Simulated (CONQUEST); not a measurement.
**CdAs$_{2}$: single-point calculation**

CdAs$_{2}$ (I4₁22, 12 atoms in the cell), computed with Kohn-Sham DFT of a periodic cell, PBEsol, PseudoDojo NC PBEsol, no spin polarisation (CONQUEST 1.3).

The structure derives from a Materials Project entry.

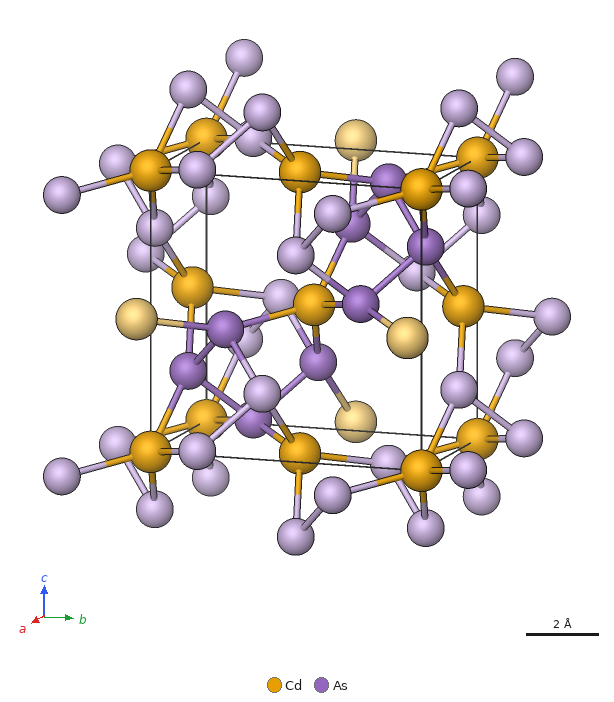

*The structure (ball-and-stick view of the cell of the calculation, seen slightly off an axis; neighbours outside the cell are drawn fainter). An atom can appear more than once, as a periodic image.*

Near neighbours in the periodic cell (some may lie outside the picture): Cd has 4 As at 2.72 Å; As has 2 As at 2.44 Å and 2 Cd at 2.72 Å.

### Input file
```
IO.Title CdAs2
IO.Coordinates coords.dat
IO.FractionalAtomicCoords T
IO.Iprint 2
IO.Iprint_init 1
General.NumberOfSpecies 2
General.PseudopotentialType hamann
AtomMove.TypeOfRun static
AtomMove.FullStress T
Grid.GridCutoff 120
DM.SolutionMethod diagon
Diag.MPMesh T
Diag.GammaCentred T
Diag.MPMeshX 6
Diag.MPMeshY 4
Diag.MPMeshZ 4
Diag.kT 0.00183747
minE.SCTolerance 1e-6
SC.MaxIters 100
IO.AtomChargeOutput T
IO.DumpChargeDensity T
IO.DumpESPot T
%block ChemicalSpeciesLabel
1 112.410 Cd
2 74.920 As
%endblock
```

Hardware: 1 thread of Intel Xeon @ 2.50GHz (Skylake/Cascade Lake), 189 GiB of memory available, shared host.

Command:
```bash
OMP_NUM_THREADS=1 Conquest
```

### Output
```
Simulation cell dimensions:     8.9302 a0 x    15.1898 a0 x    15.1898 a0

      Atomic coordinates (a0)
         Atom         X         Y         Z  Species
            1    0.0000    0.0000    0.0000        1
            2    4.4651    7.5949    7.5949        1
            3    2.2325    0.0000    7.5949        1
            4    6.6976    7.5949    0.0000        1
            5    3.3488    3.7975    0.9373        2
            6    7.8139   11.3924    8.5322        2
            7    1.1163    8.5322   11.3924        2
            8    5.5813    0.9373    3.7975        2
            9    3.3488   11.3924   14.2525        2
           10    7.8139    3.7975    6.6576        2
           11    1.1163    6.6576    3.7975        2
           12    5.5813   14.2525   11.3924        2

         Monkhorst-Pack mesh:   6 x   4 x   4 gamma-centred
        This calculation includes non-local pseudopotentials,
         with a maximum core radius of      6.87979850

    Job title: CdAs2
    Job to be run: static calculation

    Ground state search:
      Support functions represented with PAO basis
      1:1 PAO to SF mapping
      Non-spin-polarised electrons
      Solving for the K matrix using diagonalisation
      Using Fermi-Dirac smearing

    Integration grid size:     48 x   80 x   80

    Integration grid spacing:  0.186 a0 x 0.190 a0 x 0.190 a0

    Number of species:  2
    --------------------------------------------------------
    |   #  mass (au)  Charge (e)  SF Rad (a0)  NSF  Label  |
    --------------------------------------------------------
    |   1    112.410      20.000        7.025   19  Cd     |
    |   2     74.920      15.000        7.215   18  As     |
    --------------------------------------------------------
          SCF tolerance:                 0.00000100
          SCF iterations:               100

    LibXC version:  6. 2. 2
    Using the GGA functional Perdew, Burke & Ernzerhof SOL
    Using the GGA functional Perdew, Burke & Ernzerhof SOL

           radial cut-off to be used is taken to be max PAO cut-off radius for this species:    6.684721

           greatest ang. mom. for making density from PAOs:  2

           radial cut-off to be used is taken to be max PAO cut-off radius for this species:    6.879799

           greatest ang. mom. for making density from PAOs:  2
    Minimum blocs/proc is     4800. Maximum blocs/proc is     4800
    set_atom_dens: In set_atomic_density, electrons :     200.000000000000
 matrix_size & matrix_size_padH =          220         220

    Screened ion int: energy:   -1234.659530001260 Ha

    new_SC_potl: Starting.  Tolerance:  0.10000E-05

    PulayMixSC: Starting Pulay mixing, A_up =  0.500 A_dn =  0.500
    PulayMixSC: Spin non-polarised calculation.
          Harris-Foulkes Energy            :     -1548.247036260124560 Ha
          GroundState Energy (E-(1/2)TS)   :     -1548.247038079533240 Ha
          Free Energy (E-TS)               :     -1548.247039898941694 Ha
          DFT Total Energy                 :     -1548.121031934874509 Ha
          Total number of electrons        :       199.999999999988574
    PulayMixSC: Pulay iteration     1 residual:              0.71654E-03
          Harris-Foulkes Energy            :     -1548.192174091643210 Ha
          GroundState Energy (E-(1/2)TS)   :     -1548.192208908814564 Ha
          Free Energy (E-TS)               :     -1548.192243725985918 Ha
          DFT Total Energy                 :     -1548.183239157311391 Ha
          Total number of electrons        :       200.000084780931303
    PulayMixSC: Pulay iteration     2 residual:              0.29494E-03
          Harris-Foulkes Energy            :     -1548.188124072291430 Ha
          GroundState Energy (E-(1/2)TS)   :     -1548.188146094295007 Ha
          Free Energy (E-TS)               :     -1548.188168116298584 Ha
          DFT Total Energy                 :     -1548.187113272635997 Ha
          Total number of electrons        :       200.000126327712962
    PulayMixSC: Pulay iteration     3 residual:              0.12268E-03
          Harris-Foulkes Energy            :     -1548.187541513800170 Ha
          GroundState Energy (E-(1/2)TS)   :     -1548.187570645907272 Ha
          Free Energy (E-TS)               :     -1548.187599778014373 Ha
          DFT Total Energy                 :     -1548.187319208768940 Ha
          Total number of electrons        :       200.000163999282023
    PulayMixSC: Pulay iteration     4 residual:              0.23719E-04
          Harris-Foulkes Energy            :     -1548.187464875290743 Ha
          GroundState Energy (E-(1/2)TS)   :     -1548.187492264600223 Ha
          Free Energy (E-TS)               :     -1548.187519653909703 Ha
          DFT Total Energy                 :     -1548.187461998344588 Ha
          Total number of electrons        :       200.000168191926889
    PulayMixSC: Pulay iteration     5 residual:              0.70942E-05
          Harris-Foulkes Energy            :     -1548.187463360652828 Ha
          GroundState Energy (E-(1/2)TS)   :     -1548.187490848926700 Ha
          Free Energy (E-TS)               :     -1548.187518337200345 Ha
          DFT Total Energy                 :     -1548.187463314176512 Ha
          Total number of electrons        :       200.000169721347191
    PulayMixSC: Pulay iteration     6 residual:              0.62159E-06
    PulayMixSC: Reached SCF tolerance of  0.62159E-06 after      6 iterations
      | Number of electrons      =       200.000170
      |* band energy as 2Tr[K.H] =      -245.567408450224320 Ha
      |  screened ion-ion energy =     -1234.659530001260464 Ha
      |  Ha correction           =         4.543308299074127 Ha
      |  XC correction           =       -72.503816610475141 Ha
      | GS Energy as E-(1/2)TS   =     -1548.187490848926700 Ha
      | Free Energy as E-TS      =     -1548.187518337200345 Ha
      |* Harris-Foulkes energy   =     -1548.187463360652828 Ha
      |* DFT total energy        =     -1548.187463314176512 Ha
      |  estimated accuracy      =        -0.000000046476316 Ha

    force: Forces on atoms (Ha/a0)
    force:  Atom   X              Y              Z
    force:     1   0.0000000000   0.0000000000  -0.0000000000
    force:     2   0.0000000000  -0.0000000000  -0.0000000000
    force:     3  -0.0000000000  -0.0000000000  -0.0000000000
    force:     4   0.0000000000  -0.0000000000   0.0000000000
    force:     5   0.0000000000  -0.0000000000  -0.0058811732
    force:     6  -0.0000000000   0.0000000000  -0.0058811732
    force:     7   0.0000000000  -0.0058811732   0.0000000000
    force:     8  -0.0000000000  -0.0058811732  -0.0000000000
    force:     9   0.0000000000   0.0000000000   0.0058811732
    force:    10  -0.0000000000  -0.0000000000   0.0058811732
    force:    11   0.0000000000   0.0058811732  -0.0000000000
    force:    12  -0.0000000000   0.0058811732  -0.0000000000

    force: Maximum force :        0.00588117(Ha/a0) on atom        12 in y direction
    force: Force Residual:        0.00480196 Ha/a0
    force: Total stress:          0.28911804     0.00000000     0.00000000 GPa
                             0.00000000    -0.00979066    -0.00000000
                             0.00000000    -0.00000000    -0.00979066
    force: Average pressure:     -0.08984558 GPa

    force: Finished force
    get_E_and_F: Change in energy during last step of electronic optimisation:  0.15146E-05

    BIBLIOGRAPHY: Please consider citing the following references in the conquest.bib file

    CONQUEST:         Bowler2002pt, Miyazaki2004, Nakata2020
    Basis:            Bowler2019
    DM:               Bowler:2006xr
    Pseudopotentials: Hamann2013, Bowler2019
    XC references from LibXC:
```

### File coords.dat
```
    8.9301553575     0.0000000000     0.0000000000
    0.0000000000    15.1898410162     0.0000000000
    0.0000000000     0.0000000000    15.1898410162
12
  0.0000000000   0.0000000000   0.0000000000 1 T T T
  0.5000000000   0.5000000000   0.5000000000 1 T T T
  0.2500000000   0.0000000000   0.5000000000 1 T T T
  0.7500000000   0.5000000000   0.0000000000 1 T T T
  0.3750000000   0.2500000000   0.0617069200 2 T T T
  0.8750000000   0.7500000000   0.5617069200 2 T T T
  0.1250000000   0.5617069200   0.7500000000 2 T T T
  0.6250000000   0.0617069200   0.2500000000 2 T T T
  0.3750000000   0.7500000000   0.9382930800 2 T T T
  0.8750000000   0.2500000000   0.4382930800 2 T T T
  0.1250000000   0.4382930800   0.2500000000 2 T T T
  0.6250000000   0.9382930800   0.7500000000 2 T T T
```

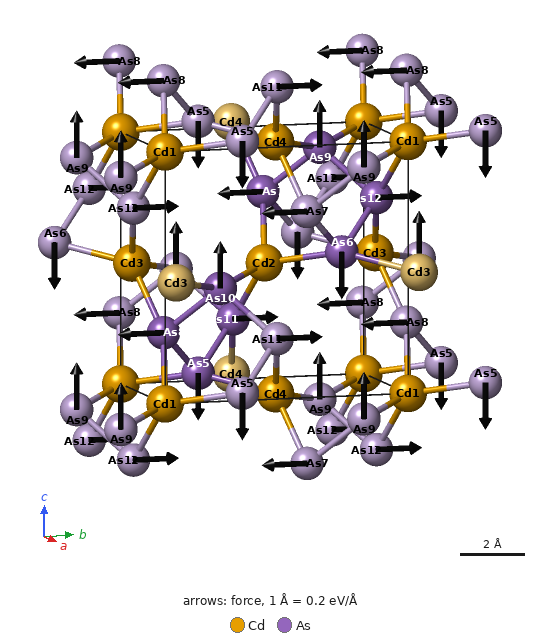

*Forces on the atoms as black arrows (ball-and-stick view of the cell of the calculation, seen slightly off an axis; neighbours outside the cell are drawn fainter; atoms are numbered from 1 in the order of the input).*

The largest act on all 8 As atoms (0.30 eV/Å). The geometry is not a stationary point of this energy.

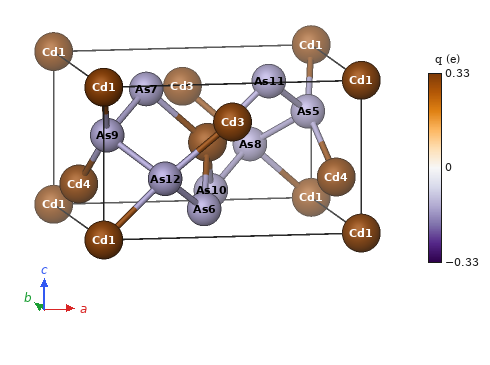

*Mulliken charges, as the colour of each atom (ball-and-stick view of the cell of the calculation, set on other vectors, seen slightly off an axis; atoms are numbered from 1 in the order of the input).*

By element: Cd +0.32 and As −0.16 e.

### Summary

| quantity | value |
| --- | --- |
| outcome | converged |
| space group (tolerance 0.01 Å) | I4₁22 (98) |
| electrons treated | 200 |
| free energy | −42128.3285 eV |
| gap on the k-point mesh | 0.26 eV |
| pressure | −0.09 GPa |
| largest force (length of the vector) | 0.302 eV/Å |
| wall time | 5.4 min |
| peak memory | 2 GiB |
